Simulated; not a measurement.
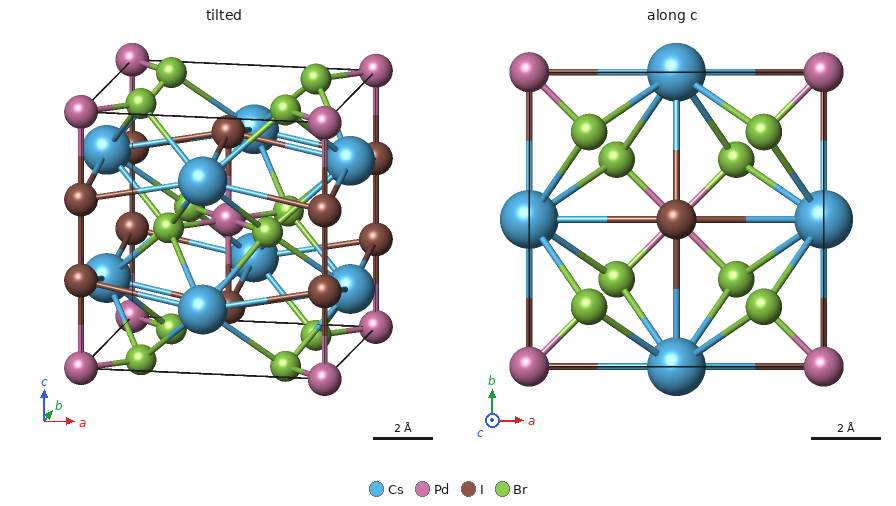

View slightly off an axis and along the c axis, drawn as a ball-and-stick model. The lines enclose the conventional unit cell; boundary atoms appear with their images.

Cs2PdI2Br4, space group I4/mmm (No. 139), a = 8.568 Å, b = 8.568 Å, c = 9.030 Å, α = 90.00°, β = 90.00°, γ = 90.00°. It derives from a structure as deposited in the Crystallography Open Database. Earlier steps of the study may have refined or changed the cell and positions. The program was used for an electronic-structure calculation on it.

This one geometry was computed with an electronic-structure code (DFT, plane waves, PAW) at five levels of theory: r2SCAN, PBE0, PBE with spin-orbit coupling, PBE and HSE06. It was relaxed beforehand with r2SCAN.

How does the band gap change with the level of theory?

Answer. PBE with spin-orbit coupling: a gap of 0.46 eV, indirect; PBE: a gap of 0.67 eV, indirect; r2SCAN: a gap of 0.85 eV, indirect; HSE06: a gap of 1.44 eV, indirect; PBE0: a gap of 2.11 eV, indirect.

Collect the results in a table.

Answer.
| level | cutoff (eV) | k-mesh of the run's cell | gap (eV) | pressure (GPa) |
| --- | --- | --- | --- | --- |
| r2SCAN | 500 | 4×4×4 | 0.85 | 0.0 |
| PBE0 | 420 | 4×4×4 | 2.11 | -0.1 |
| PBE with spin-orbit coupling | 420 | 4×4×4 | 0.46 | 0.9 |
| PBE | 420 | 4×4×4 | 0.67 | 0.8 |
| HSE06 | 420 | 4×4×4 | 1.44 | 0.0 |

Gaps are taken on the k-mesh, the band path or extra points of each run.

Cost: 5 timed runs behind this (inputs of 9 atoms) needed 16 s to 2.9 min of wall time each (median 21 s), on 2 threads of AMD EPYC 7R13 (Zen 3), plus one NVIDIA H100 GPU for 3 of the runs. For example: r2SCAN single point, 18 s on 2 threads; HSE06 single point, 2.9 min on one NVIDIA H100 GPU, with 2 threads. This isn't a like-for-like benchmark. The hosts were shared, and the program was a development build.
